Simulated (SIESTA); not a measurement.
## SnS: 7 runs along one coordinate

System: SnS (Pnma, 8 atoms in the cell).
Method: Kohn-Sham DFT of a periodic cell, PBEsol, PseudoDojo 0.4 standard, converted to PSML, no spin polarisation (SIESTA 5.4.2).

The 7 runs differ only in the geometry, by an even scaling of the cell at fixed fractional positions. The structure derives from an entry of the Crystallography Open Database.

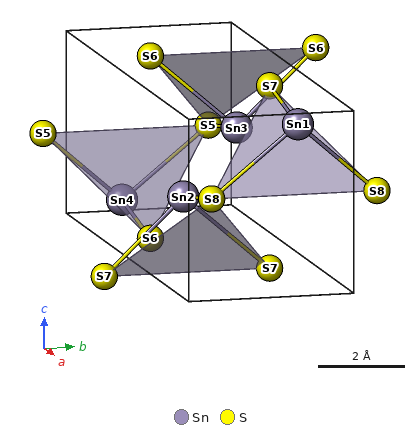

Figure 1. The structure of run 4 (polyhedral view of the cell of the calculation, seen slightly off an axis; polyhedra are completed across the faces of the cell; atoms are numbered from 1 in the order of the input).

## Input of run 4
```
SystemName                      SnS
SystemLabel                     SnS
NumberOfSpecies                 2
NumberOfAtoms                   8
%block ChemicalSpeciesLabel
  1  50 Sn
  2  16 S
%endblock ChemicalSpeciesLabel

LatticeConstant                 1.0 Ang
%block LatticeVectors
    11.2000000000     0.0000000000     0.0000000000
     0.0000000000     3.9870000000     0.0000000000
     0.0000000000     0.0000000000     4.3340000000
%endblock LatticeVectors
AtomicCoordinatesFormat         Fractional
%block AtomicCoordinatesAndAtomicSpecies
     0.8806000000     0.7500000000     0.8802000000  1  Sn
     0.6194000000     0.2500000000     0.3802000000  1  Sn
     0.3806000000     0.7500000000     0.6198000000  1  Sn
     0.1194000000     0.2500000000     0.1198000000  1  Sn
     0.1492000000     0.7500000000     0.5207000000  2  S
     0.3508000000     0.2500000000     0.0207000000  2  S
     0.6492000000     0.7500000000     0.9793000000  2  S
     0.8508000000     0.2500000000     0.4793000000  2  S
%endblock AtomicCoordinatesAndAtomicSpecies

%block kgrid.MonkhorstPack
    3   0   0  0.0
    0   7   0  0.0
    0   0   6  0.0
%endblock kgrid.MonkhorstPack
XC.Functional                   GGA
XC.Authors                      PBEsol
PAO.BasisSize                   DZP
PAO.EnergyShift                 0.002 Ry
Mesh.Cutoff                     500 Ry
OccupationFunction              FD
ElectronicTemperature           0.05 eV
MaxSCFIterations                120
SCF.MustConverge                false
SCF.Mixer.Method                Pulay
SCF.Mixer.Weight                0.25
SCF.Mixer.History               8
SCF.DM.Tolerance                5.0e-05
SCF.H.Tolerance                 1.0e-03 eV
WriteForces                     true
Charge.Mulliken                 end
```

Command:
```bash
siesta SnS.fdf > SnS.out 2>&1
```

Run 5 differs from it as follows:
```diff
-    11.2000000000     0.0000000000     0.0000000000
-     0.0000000000     3.9870000000     0.0000000000
-     0.0000000000     0.0000000000     4.3340000000
+    11.2741743471     0.0000000000     0.0000000000
+     0.0000000000     4.0134047430     0.0000000000
+     0.0000000000     0.0000000000     4.3627028232
```

## Results, with one run withheld

```tsv
run	volume per atom (Å³)	free energy per atom, from the lowest run given (meV)	pressure (GPa)	gap on the mesh (eV)
1	22.740	26.85	5.30	0.68
2	23.224	13.36	3.67	0.77
3	23.708	4.57	2.19	0.84
4	24.192	0.00	0.89	0.91
5	24.675	?	?	?
6	25.159	1.87	−1.40	1.00
7	25.643	7.59	−2.37	1.02
```

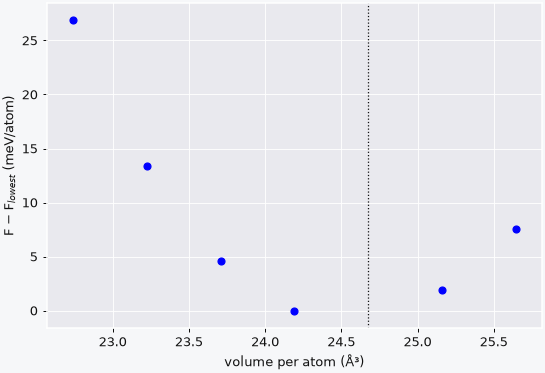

Figure 2. Free energy per atom of the runs given; the dotted line marks run 5.

Fit the runs given and predict run 5.

A cubic polynomial in V^(−2/3) (the Birch–Murnaghan form), fitted to the 6 runs given, misses them by under 0.01 meV per atom. With x = V^(−2/3) − 0.11994 Å⁻², it reads F = 0.74638 + 2200.4 x + 7.3043e+05 x² + 1.0383e+06 x³ (meV per atom). At run 5 it gives −0.77 meV per atom, and the run itself gives −0.82. The slope of the fit gives a pressure −dF/dV of −0.33 GPa there, and the run prints −0.32 GPa. The fit has its minimum at 24.537 Å³ per atom, where V d²F/dV² gives 59.1 GPa. Cell shape and fractional positions are held, so this is the stiffness under even scaling; the relaxed bulk modulus wasn't computed and can be far lower in a crystal of layers, chains or molecules like this one. The gap on the mesh goes, without turning, from 0.68 eV in run 1 to 1.02 eV in run 7; run 5 has 0.97 eV. These are gaps of this functional on this mesh, which can miss the band edges; they aren't the measured gap.

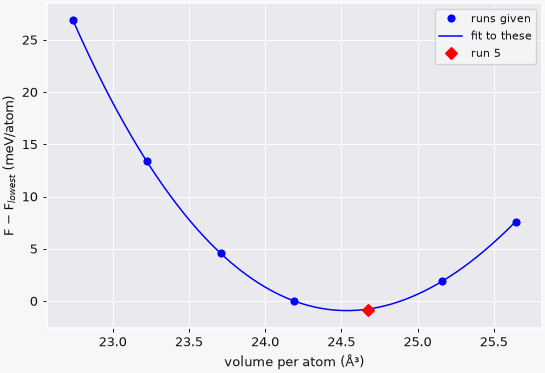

Figure 3. The fit and the withheld run.

## Some lines of the output (run 5)
```
[...]
outcell: Cell volume (Ang**3)        :    197.4028
stepf: Fermi-Dirac step function
siesta: Etot    =     -9757.743576
siesta: FreeEng =     -9757.743577
        iscf     Eharris(eV)        E_KS(eV)     FreeEng(eV)     dDmax    Ef(eV) dHmax(eV)
siesta: E_KS(eV) =            -9759.5880
siesta: E_KS - E_eggbox =     -9759.5880
siesta: Etot    =     -9759.587972
siesta: FreeEng =     -9759.587978
siesta:         Fermi =      -4.628914
siesta: Cell volume =        197.402813 Ang**3
    Orbital volume contribution        =           9.156329 eV
```

Notes: Points of doubt noted for this run: mulliken charges of long orbitals. With a small basis of atomic orbitals these values can differ much from converged plane-wave results.

Timing: 7 timed runs behind this (PBEsol single point; inputs of 8 atoms) needed 2.2 to 2.4 min of wall time each (median 2.2 min), on one thread of Arm Neoverse V1. Launch command of the longest: `siesta < SnS.fdf > SnS.out 2>&1`. The hosts were shared, so the times are rough.
